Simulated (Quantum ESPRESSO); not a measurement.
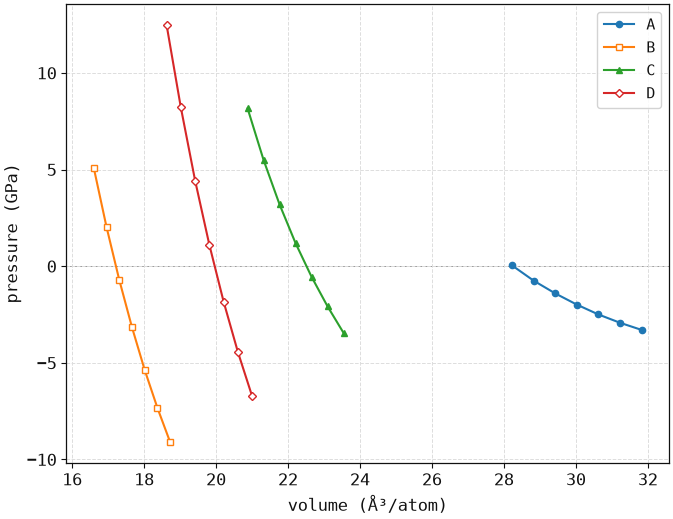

The plot gives the computed pressure against volume, with one curve for each compound, for SnAu, SnPt, TiAs and Tl (all in space group P6_3/mmc (No. 194)). The labels are replaced by letters.

How it was computed, with Quantum ESPRESSO 7.5: plane-wave DFT, no spin polarisation; energies at scaled volumes of the given cell, shape and fractions fixed, counted from the fit's minimum, third-order Birch-Murnaghan fit. Level: PBEsol.

```
       setting            value
   occupations      Fermi–Dirac
smearing width          0.05 eV
    potentials  GBRV 1.5 PBEsol
```

Which letter stands for which compound?

Answer. A: Tl; B: TiAs; C: SnAu; D: SnPt.

Limits of the calculation: spin-orbit coupling left out, heavy elements (Tl, SnAu, SnPt); the atomic fractions, and in a volume scan the shape, are frozen while scaling, which makes layered, chain and framework solids too stiff.

Time and hardware: 4 timed runs behind this (PBEsol equation of state; inputs of 4 atoms) needed 2.6 to 10 min of wall time each, on 2 MPI ranks of various Arm Neoverse and Intel Xeon processors. The hosts were shared, so the times are rough.
